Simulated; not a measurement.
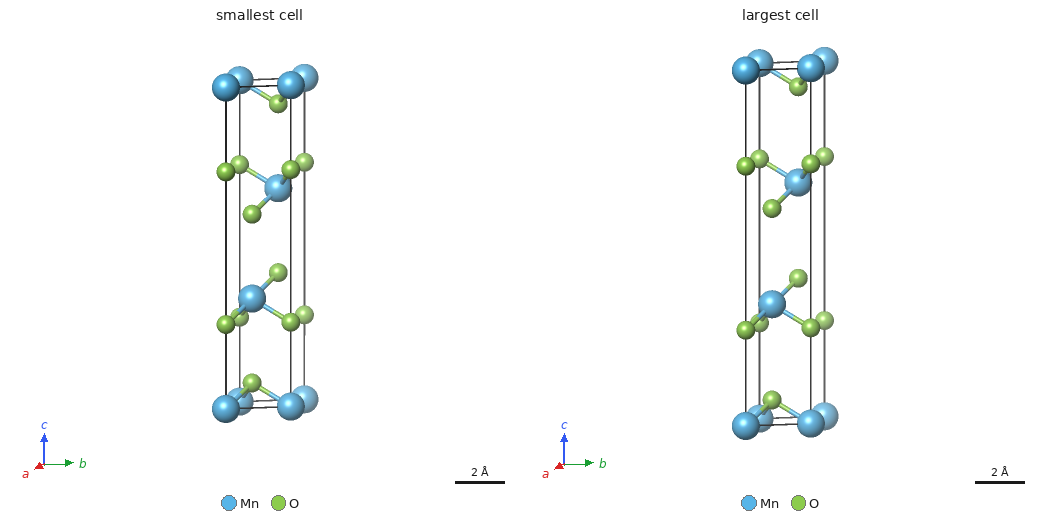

MnO₂, cadmium chloride (CdCl₂) type, space group R-3m (No. 166), relaxed (cell and atoms, zero pressure) with four choices of dispersion term on top of PBEsol; the smallest and the largest of the relaxed conventional cells are drawn to one scale (sticks follow a distance rule). The start was a structure listed in the Materials Project. Other forms of this composition are known.

Alike in all runs: unnamed code; functional PBEsol; potentials built-in PAW; cutoff 420 eV; k mesh 11 × 11 × 11 on the run's cell of 3 atoms; occupations fermi-dirac, width 0.05 eV; collinear spin, ferromagnetic start; no spin-orbit coupling.

```tsv
level	volume (Å³/atom)	a (Å)	c (Å)	gap (eV)
D4	10.44	2.837	13.477	0.70
D3(BJ)-ATM	10.45	2.837	13.499	0.70
none	11.51	2.841	14.823	0.77
D3(BJ)	?	?	?	?
```

### What does D3(BJ) give?

Volume 10.37 Å³/atom; a 2.836 Å; c 13.403 Å; gap 0.70 eV. That is the smallest volume of all.

### Order the levels by the relaxed volume, smallest first.

D3(BJ) (10.37 Å³/atom), D4 (10.44 Å³/atom), D3(BJ)-ATM (10.45 Å³/atom), none (11.51 Å³/atom). Rows within a few tenths of a per cent can't be told apart.

Gaps are the least found among the computed k-points; where the band edges lie elsewhere, the true gap is smaller, at times by an eV.

Caveat: the plane-wave basis is chosen anew once the cell has moved, so the energies of steps on either side of that aren't comparable; a cell with one magnetic atom can't hold antiferromagnetic order, which such compounds often take; semilocal functionals give gaps below the measured ones.

Cost: 4 timed runs behind this (inputs of 3 atoms) needed 47 s to 1.8 min of wall time each, on 2 threads of Arm Neoverse V2. For example: PBEsol+D4 cell relaxation, 47 s; PBEsol+D3(BJ) cell relaxation, 48 s; PBEsol cell relaxation, 1.8 min. Launch command: `dft run input.yaml --threads 2 --pin off --max-ram 5632MiB --backend cpu --events-out ev --progress --plain --runs-dir out`. Each time covers all that its run computed. The hosts were shared, and the program was a development build.
